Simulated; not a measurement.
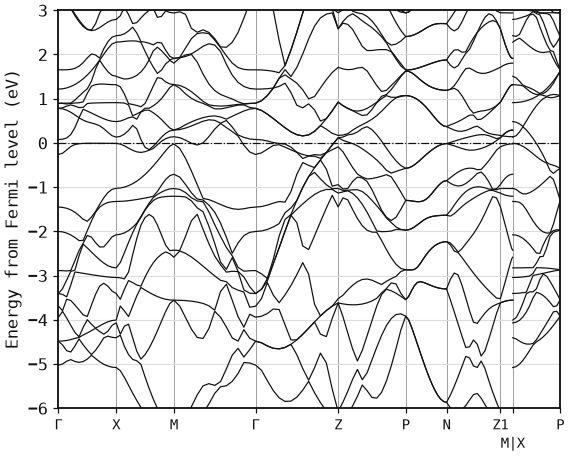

Band structure. Energies are counted from the Fermi level.

Q: Which of these calculations gave it?
A. CrCuO2, space group R-3m (No. 166), 4 atoms in the primitive cell (a = 2.973 Å, c = 17.100 Å (hexagonal axes)); BLYP
B. Bi2WO6, space group Aea2 (No. 41), 18 atoms in the primitive cell, relaxed with r2SCAN (a = 5.50 Å, b = 8.73 Å, c = 8.73 Å, α = 143.14°, β = 90.00°, γ = 90.00°); PBE
C. VSb2, space group I4/mcm (No. 140), 6 atoms in the primitive cell (a = 6.554 Å, c = 5.637 Å (tetragonal axes)); PBEsol
D. ZnCdSe2, space group P3m1 (No. 156), 4 atoms in the cell, relaxed with r2SCAN (a = 4.154 Å, c = 6.882 Å (hexagonal axes)); PBE

A: C. A metal: bands cross the Fermi level along this path. A body-centred tetragonal lattice: the path Γ–X–M–Γ–Z–P–N–Z1–M|X–P runs through the special points of its Brillouin zone.

Level of theory: PBEsol, built-in PAW, collinear spin, ferromagnetic start that ends with little or no moment, no spin-orbit coupling, 6×6×6 k mesh, 420 eV cutoff, Fermi-Dirac smearing of 0.05 eV.

Spin-orbit coupling is left out, which matters for Sb. The PAW data sets were made with another functional. The cell is at −4 GPa in this functional. In reduced coordinates of the cell that was run, X is (0, 0, 0.5), M is (−0.5, 0.5, 0.5), Z is (0.435, 0.435, −0.435), P is (0.25, 0.25, 0.25), N is (0, 0.5, 0) and Z1 is (−0.435, 0.565, 0.435).

Wall times: BLYP band structure (4 atoms), 8.3 s on 2 threads; PBE band structure (2 runs, 4 to 18 atoms), 7.4 to 22 s each on 2 to 4 threads, plus one NVIDIA H100 GPU for one of the runs; PBEsol band structure (6 atoms), 1.7 min on 2 threads. They ran on 2 to 4 threads of various AMD EPYC, Arm Neoverse and Intel Xeon processors, plus one NVIDIA H100 GPU for one of the runs. Each time covers all that its run computed. The hosts were shared, and the program was a development build.
